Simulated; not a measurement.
## Electronic structure of Ir in real space

Input file:

```
crystal:
  lattice:
    - [2.7513778946, 0.0, 0.0]
    - [-1.3756889473, 2.3827631521, 0.0]
    - [0.0, 0.0, 4.46229]
  atoms:
    - { symbol: Ir, position: [0.6666666667, 0.3333333333, 0.75], spin: 0.75 }
    - { symbol: Ir, position: [0.3333333333, 0.6666666667, 0.25], spin: 0.75 }
magnetization:
  spin_polarized: true
  initial_magnetization: 1.5
  spin_locking: { lock_magnetization: hard }
kpoints:
  mp_grid: { grid: [14, 14, 8] }
scf:
  occupations: { method: fermi_dirac, width: 0.08 }
  lower_state_search: "off"
hamiltonian:
  xc: r2scan
  pseudopotentials: { kind: paw }
output:
  forces: true
  stress: true
  eigenvalues: true
  write_density: true
  write_potential: true
  elf: true
  volumetric_format: npy
```

Launched as:

```sh
dft run input.yaml --threads 1 --pin off --max-ram 3072MiB --backend cpu --events-out ev --progress --plain --runs-dir out
```

Below, planes, directions and counts refer to the conventional cell (a = 2.75 Å, b = 2.75 Å, c = 4.46 Å, α = 90.00°, β = 90.00°, γ = 120.00°).

Space group P6₃/mmc; a cell that goes back to a database of computed crystals (as listed there, or changed since), not necessarily the ambient phase; computed pressure about −4 GPa in this cell; spin-polarised.

All numbers below come from DFT, r2SCAN, PAW with the program's default frozen-core files, scalar-relativistic.

In a PAW calculation such maps are meaningful between the atoms, not at the nuclei.

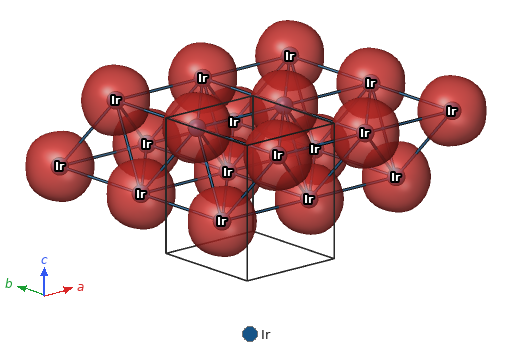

Figure 1. Isosurface of the spin density at +0.06 e/Å³ (red), seen at an oblique angle. Sticks mark near contacts.

Q: Describe the spin distribution.

A: The largest spin moments sit on Ir: +0.7 μB (×2) in one cell of 2 atoms: parallel main moments (a ferromagnetic arrangement) in this solution. The cell of the calculation (2 atoms) carries 1.5 μB of net spin moment.

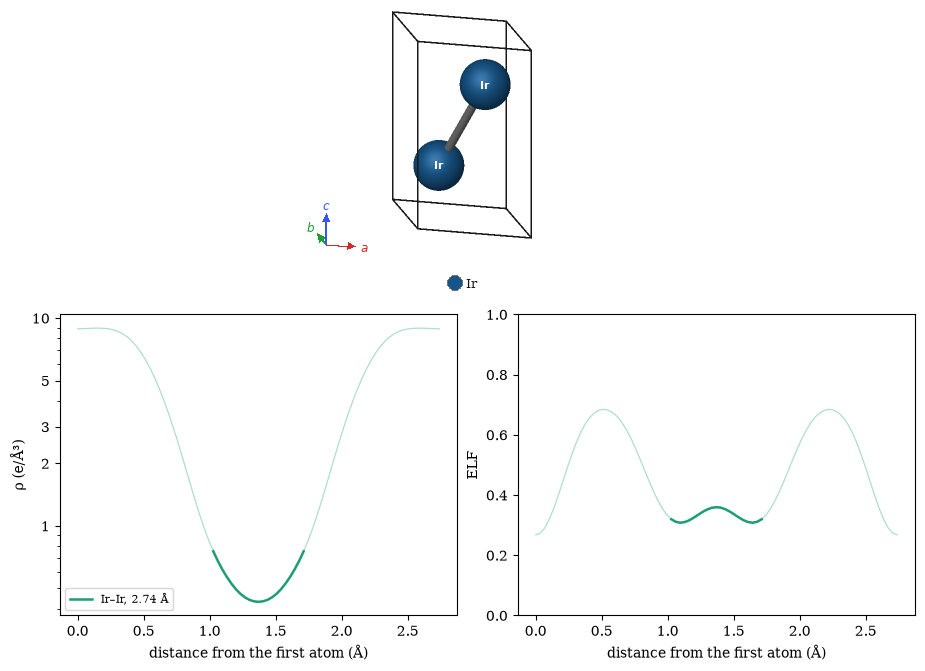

Figure 2. Valence pseudo-density and ELF along straight lines between neighbouring atoms. Thin, pale parts lie inside the atomic spheres. The structure is drawn too.

Q: What can be read from the curves?

A: Ir–Ir (2.74 Å): the density is about 0.43 e/Å³ at the midpoint; the ELF is about 0.35 at the midpoint.

Q: Does the calculation give a band gap?

A: It is metallic or semimetallic at this level of theory: no gap opens.

The run behind this (2 atoms in its input) took 28 s of wall time on one thread of Arm Neoverse V1, with a peak memory of 0.49 GiB. The host was shared with other jobs. The program was a development build.
